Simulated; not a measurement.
PbS

Input

```
crystal:
  lattice:
    - [1.986976971, -5.6509386248, 0.0]
    - [1.986976971, 5.6509386248, 0.0]
    - [0.0, 0.0, 4.2604423679]
  atoms:
    - { symbol: Pb, position: [0.8768390596, 0.1231609404, 0.75] }
    - { symbol: Pb, position: [0.1231609404, 0.8768390596, 0.25] }
    - { symbol: S, position: [0.6401209567, 0.3598790433, 0.75] }
    - { symbol: S, position: [0.3598790433, 0.6401209567, 0.25] }
kpoints:
  mp_grid: { grid: [6, 6, 6] }
  band_path:
    path:
      - [0.0, 0.0, 0.0]
      - [-0.5, 0.5, 0.0]
      - [-0.2809089673, 0.7190910327, 0.0]
      - [0.2809089673, 0.2809089673, 0.0]
      - [0.0, 0.0, 0.5]
      - [0.2809089673, 0.2809089673, 0.5]
      - [-0.2809089673, 0.7190910327, 0.5]
      - [-0.5, 0.5, 0.5]
      - [0.0, 0.5, 0.0]
      - [-0.5, 0.5, 0.35]
      - [-0.5, -0.5, 0.361979]
      - [0.199219, 0.200521, 0.0]
    npoints: 1
hamiltonian:
  xc: pbe
scf:
  occupations: { method: fermi_dirac, width: 0.02 }
  n_extra_bands: 5
output:
  forces: true
  stress: true
  eigenvalues: true
  write_density: true
  write_potential: true
  elf: true
  volumetric_format: npy
```

Launched as:

```sh
dft run input.yaml --threads 4 --pin off --max-ram 3686MiB --backend cpu --events-out ev --progress --plain --runs-dir out
```

Below, planes, directions and counts refer to the conventional cell (a = 3.97 Å, b = 11.30 Å, c = 4.26 Å, α = 90.00°, β = 90.00°, γ = 90.00°).

Space group Cmcm; a cell that goes back to a database of computed crystals (as listed there, or changed since), not necessarily the ambient phase; started from the database structure prototype, which need not be the ambient phase; changed on purpose from its base cell (biaxial xy strain -3.7%); computed pressure about 6 GPa in this cell.

All numbers below come from an electronic-structure code, DFT, PBE, plane waves, PAW.

> What will maps of the valence pseudo-density and electron localisation function show?

Pb–S (2.68 Å): ρ is about 0.38 e/Å³ halfway; the ELF peaks at about 0.85 in the valence shell of S, 0.8 Å from its nucleus, and drops to about 0.25 between the two atoms.

> Does the calculation make it a metal, or give it a gap?

It is gapped, with a Kohn–Sham gap of 0.84 eV at the computed k-points (the band edges may lie off the mesh, which would make the gap smaller).

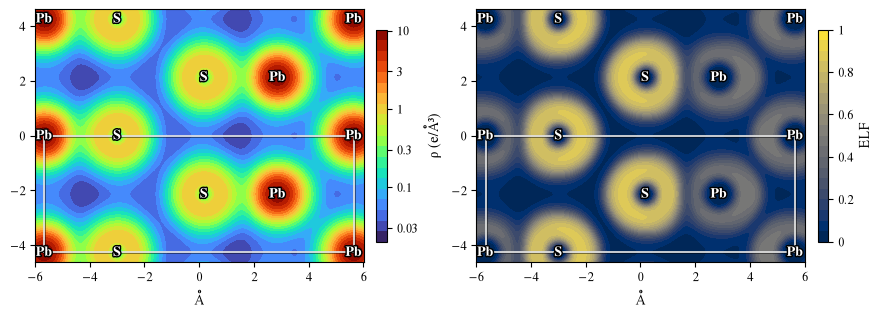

Computed valence pseudo-density and electron localisation function on the (100) plane of the conventional cell, in this order. 

In a PAW calculation such maps are meaningful between the atoms, not at the nuclei.

Time and hardware: the PBE single point behind this (4 atoms in its input) needed 6 s of wall time on 4 threads of Arm Neoverse N1, with a peak memory of 0.51 GiB. The host was shared, and the program was a development build.
